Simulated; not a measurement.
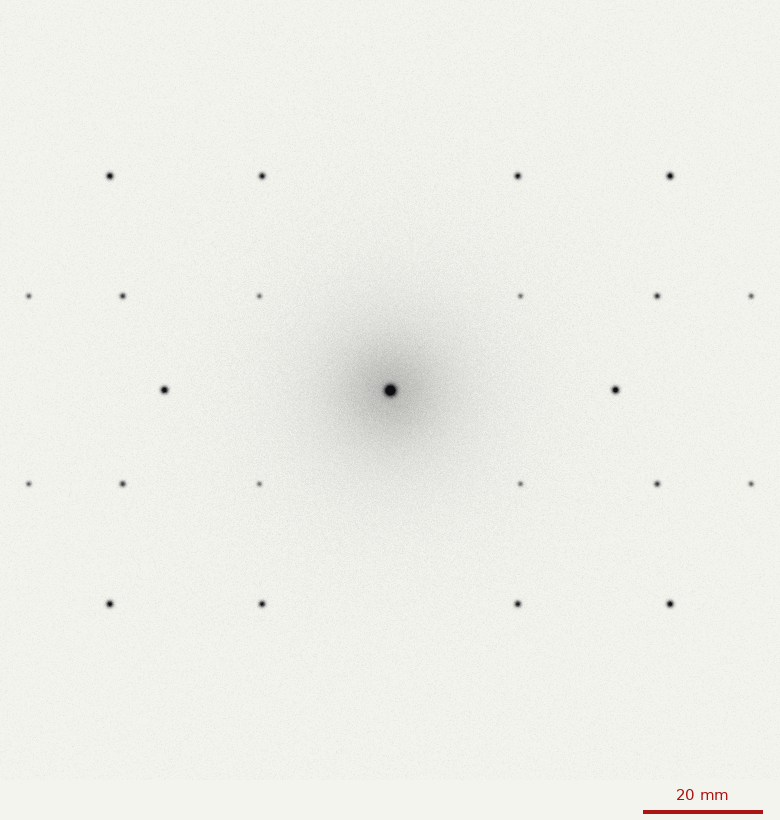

Simulated X-ray rotation photograph: Co Kα radiation (λ = 1.7902 Å), cylindrical film of radius 57.3 mm unrolled, rotation axis vertical and normal to the beam, kinematic intensities without Lorentz or polarisation factors, the film spanning ±63° about the beam; spots down to d = 1.73 Å.

**Measure the layer lines and find the identity period along the axis.**

The first layer line lies 15.9 mm from the equator, so tan ν = 0.277, sin ν = 0.267 and the period is λ/sin ν = 6.71 Å. Further lines follow at 36.1 mm.

The crystal is BaTiO₃, space group Pm-3m (No. 221), a = 3.88 Å. Structure: the end point of a relaxation (final pressure about 20 GPa) with DFT, PAW plane waves, r2scan.

**About which axis was it rotated?**

About [111] (or an equivalent direction), whose length in the conventional cell is 6.712 Å.

The run behind this (10 atoms in its input) took 2.8 min of wall time on 2 threads of Intel Xeon Platinum 8375C (Ice Lake), with a peak memory of 0.85 GiB. The host was shared, and the program was a development build.
